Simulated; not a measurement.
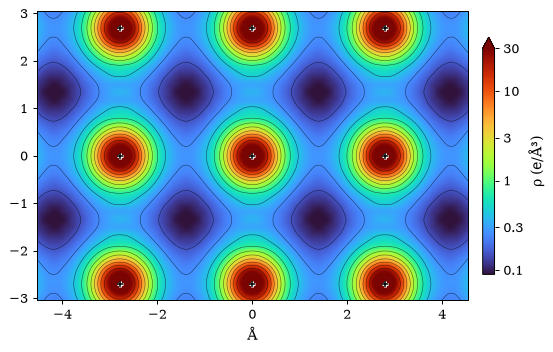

The valence pseudo-density on a plane through atoms (crosses mark nuclei in the plane).

Method: Kohn-Sham DFT of a periodic cell, HSE06, built-in PAW.

Candidates:
A. Ge, a = 2.79 Å, b = 5.20 Å, c = 2.70 Å, α = 90.00°, β = 90.00°, γ = 90.00°. Space group Cmmm; a structure from a database of computed crystals, not necessarily the ambient phase; computed pressure about −3 GPa in this cell.
B. Ba$_{2}$NF, a = 4.02 Å, b = 4.02 Å, c = 20.03 Å, α = 90.00°, β = 90.00°, γ = 120.00°. Space group R-3m; a structure from a database of computed crystals, not necessarily the ambient phase; not relaxed (largest force 0.3 eV/Å).

**Which system is this?**

Candidate A: Ge on the (010) plane of the conventional cell, which holds Ge. Ge–Ge (2.70 Å): ρ is about 0.36 e/Å³ halfway. Ge–Ge (2.79 Å): ρ at the midpoint is about 0.27 e/Å³.

Timing: of two timed runs behind this, the shorter took 8.5 s of wall time and the longer 54 s, on 2 threads of Arm Neoverse V2 or Intel Xeon 6975P-C (Granite Rapids). The hosts were shared, and the program was a development build.
